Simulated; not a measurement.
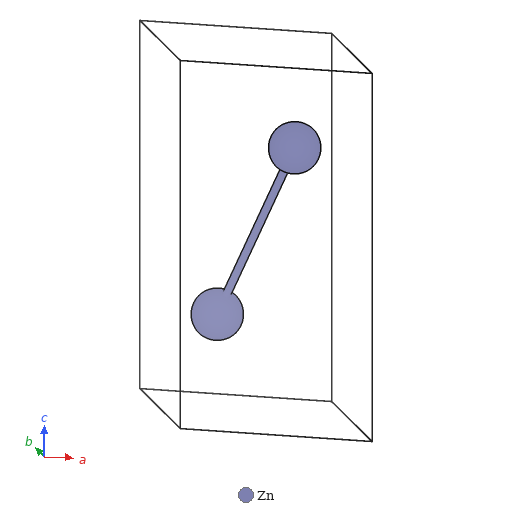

System: Zn, space group P6_3/mmc (No. 194). The picture shows the conventional cell.

The given structure:
```xyz
2
Lattice="2.6700 0.0000 0.0000 -1.3350 2.3123 0.0000 0.0000 0.0000 4.9660" Properties=species:S:1:pos:R:3 pbc="T T T"
Zn    1.3350    0.7708    3.7245
Zn    0.0000    1.5415    1.2415
```

Method: all-electron LAPW DFT, no spin polarisation; energies at scaled volumes of the given cell, shape and fractions fixed, counted from the fit's minimum, third-order Birch-Murnaghan fit. Level: r2SCAN.

k mesh 11×11×6; occupations Fermi–Dirac; smearing width 0.05 eV; potentials all electron LAPW, scalar relativistic; program settings basis error eV/atom 0.001.

What does the calculation give for the energy and pressure against volume? The volume takes the values 14.41, 14.72, 15.02, 15.33, 15.64, 15.94, 16.25 Å³/atom.

A third-order Birch–Murnaghan fit gives V0 = 14.43 Å³/atom, B0 = 90.7 GPa and B′ = 5.1. The energy rises from 0.01 meV/atom at volume 14.41 Å³/atom to 50.93 meV/atom at 16.25 Å³/atom. The pressure falls from 0.14 GPa at volume 14.41 Å³/atom to −7.96 GPa at 16.25 Å³/atom, and changes sign near 14.43 Å³/atom.

```tsv
volume (Å³/atom)	energy (meV/atom)	pressure (GPa)
14.41	0.01	0.14
14.72	1.52	-1.68
15.02	6.31	-3.28
15.33	13.99	-4.69
15.64	24.17	-5.93
15.94	36.57	-7.01
16.25	50.93	-7.96
```

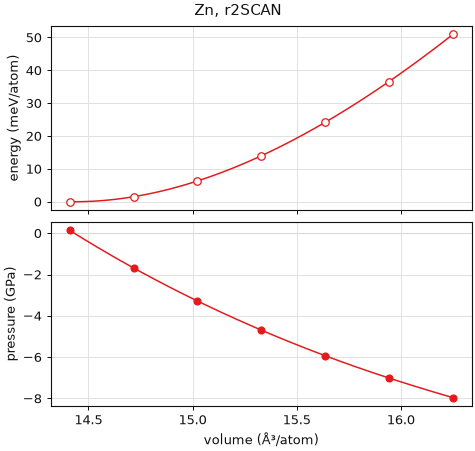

Keep in mind: the fit and the printed pressures may not fully agree, or the minimum may lie near the end of the range; the atomic fractions, and in a volume scan the shape, are frozen while scaling, which makes layered, chain and framework solids too stiff.

A run of the r2SCAN equation of state behind this (2 atoms in its input) took 3.5 min on one thread of Intel Xeon at 2.5 GHz (Skylake/Cascade Lake). The host was shared with other jobs. The program was a development build.
